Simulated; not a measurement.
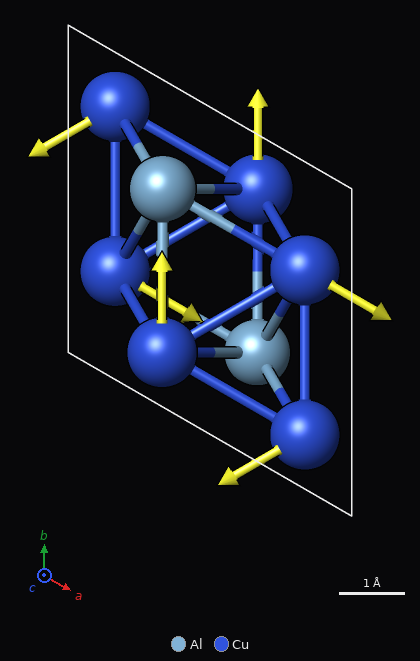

Lattice vibrations of crystalline AlCu$_{3}$ at 0.98 times its rest volume, space group P6₃/mmc (No. 194), at the zone centre. The optical levels lie at 124 (×2), 134, 143 (×2), 148 (×2), 178, 180, 193 (×2), 202 (×2), 225, 242, 296, 308 (×2), 321 (×2), 324 cm⁻¹. One mode is drawn. The yellow arrows give the relative displacements of the atoms. Style: ball-and-stick. Shown: the cell of the calculation, along the c axis.

Method: DFT PBEsol, scalar-relativistic, plane waves, PAW. (plane-wave cutoff 420 eV; k-point mesh 12 × 12 × 8; occupations fermi dirac; smearing width 0.15 eV; no spin polarisation)

The frequencies depend somewhat on the k-mesh and the smearing.

To which level does it belong?

The level at 178 cm⁻¹. This is the B₁u mode, optical level 5 of 14, counted from below, silent by symmetry (neither infrared- nor Raman-active). The Al atoms stay at rest; atoms of one kind move against one another, with no net shift of their sublattice.

The PBEsol phonon run behind this took 14 min (wall time) on 2 threads of Intel Xeon 6975P-C (Granite Rapids), with a peak memory of 5.2 GiB. The host was shared with other jobs. The program was a development build.
